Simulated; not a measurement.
**Zr$_{5}$S$_{12}$: geometry relaxation (part 4 of 4)**

Zr$_{5}$S$_{12}$ (slab, 17 atoms in the cell); DFT PBEsol, scalar-relativistic, plane waves, PAW, spin-polarised; cutoff 420 eV, 4×5×1 k-mesh, Gaussian smearing of 0.05 eV, collinear spins. The structure derives from an entry of the Crystallography Open Database. The input holds or restrains some coordinates. It belongs to a series of runs on one base structure; here: Zr vacancy, atoms relaxed.

Geometry of the input (Å; fractional positions):
```
7.2600  0.0000  0.0000
0.0000  5.8500  0.0000
0.0000  0.0000  26.3831
S  0.0000  0.2492  0.3411
S  0.5000  0.2492  0.3411
Zr 0.2500  0.0000  0.3808
Zr 0.7500  0.0000  0.3808
S  0.0000  0.7508  0.4206
S  0.5000  0.7508  0.4206
S  0.2500  0.2492  0.4603
S  0.7500  0.2492  0.4603
Zr 0.0000  0.0000  0.5000
Zr 0.5000  0.0000  0.5000
S  0.2500  0.7508  0.5397
S  0.7500  0.7508  0.5397
S  0.0000  0.2492  0.5794
S  0.5000  0.2492  0.5794
Zr 0.2500  0.0000  0.6192
S  0.0000  0.7508  0.6589
S  0.5000  0.7508  0.6589
```

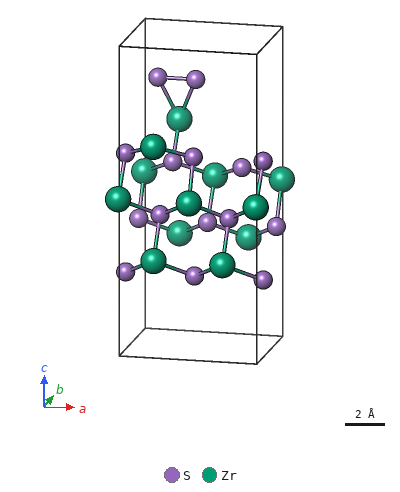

Fig. 1: The geometry at step 17 of the log (ball-and-stick view of the cell of the calculation, with the vacuum cut short, seen slightly off an axis).

Trajectory as extended XYZ, continued:
```
17
Lattice="7.2600 0.0000 0.0000 0.0000 5.8500 0.0000 0.0000 0.0000 26.3831" Properties=species:S:1:pos:R:3:forces:R:3 step=16 energy=-31280.03139
S     0.0000    1.4578    9.0000   -0.0809  -1.3684   0.4187
S     3.6300    1.4578    9.0000    0.0809  -1.3684   0.4187
Zr    1.8150    0.0000   10.0479    0.0000   2.0558   0.7002
Zr    5.4450    0.0000   10.0479    0.0000   1.8243   0.1573
S     0.0000    4.3922   11.0958    0.0478  -0.1338  -0.3572
S     3.6300    4.3922   11.0958   -0.0478  -0.1338  -0.3572
S     1.8150    1.4578   12.1437    0.0000  -0.6807  -0.6065
S     5.4450    1.4578   12.1437    0.0000  -0.1710  -0.3722
Zr   -0.0497   -0.0116   13.2225    0.0069  -0.0229   0.0286
Zr    3.6797   -0.0116   13.2225   -0.0069  -0.0229   0.0286
S     1.8150    4.3062   14.2357    0.0000  -0.0386  -0.0108
S     5.4450    4.3778   14.1244    0.0000  -0.0017  -0.0055
S     0.0272    1.2982   15.3471   -0.0359   0.0531   0.0048
S     3.6028    1.2982   15.3471    0.0359   0.0531   0.0048
Zr    1.8150   -0.0668   16.1337    0.0000  -0.0514  -0.0419
S     0.8171    5.1730   18.4371    0.0231   0.0037  -0.0052
S     2.8129    5.1730   18.4371   -0.0231   0.0037  -0.0052
17
Lattice="7.2600 0.0000 0.0000 0.0000 5.8500 0.0000 0.0000 0.0000 26.3831" Properties=species:S:1:pos:R:3:forces:R:3 step=17 energy=-31280.03250
S     0.0000    1.4578    9.0000   -0.0815  -1.3677   0.4188
S     3.6300    1.4578    9.0000    0.0815  -1.3677   0.4188
Zr    1.8150    0.0000   10.0479    0.0000   2.0588   0.7070
Zr    5.4450    0.0000   10.0479    0.0000   1.8233   0.1599
S     0.0000    4.3922   11.0958    0.0487  -0.1336  -0.3612
S     3.6300    4.3922   11.0958   -0.0487  -0.1336  -0.3612
S     1.8150    1.4578   12.1437    0.0000  -0.6897  -0.6176
S     5.4450    1.4578   12.1437    0.0000  -0.1779  -0.3711
Zr   -0.0502   -0.0128   13.2229   -0.0144  -0.0144   0.0075
Zr    3.6802   -0.0128   13.2229    0.0144  -0.0144   0.0075
S     1.8150    4.3046   14.2340    0.0000  -0.0037   0.0078
S     5.4450    4.3734   14.1220    0.0000   0.0231  -0.0071
S     0.0288    1.3170   15.3368   -0.0194   0.0089  -0.0050
S     3.6012    1.3170   15.3368    0.0194   0.0089  -0.0050
Zr    1.8150   -0.0534   16.1215    0.0000  -0.0270   0.0170
S     0.8176    5.2051   18.4299    0.0057   0.0033  -0.0081
S     2.8124    5.2051   18.4299   -0.0057   0.0033  -0.0081
```

Run time: a run of the PBEsol relaxation behind this (17 atoms in its input) took 22 min of wall time on 4 threads of Arm Neoverse V1, with a peak memory of 2.9 GiB. The command was `dft run input.yaml --threads 4 --pin off --max-ram 8847MiB --backend cpu --events-out ev --progress --plain --runs-dir out`. The host was shared, and the program was a development build.
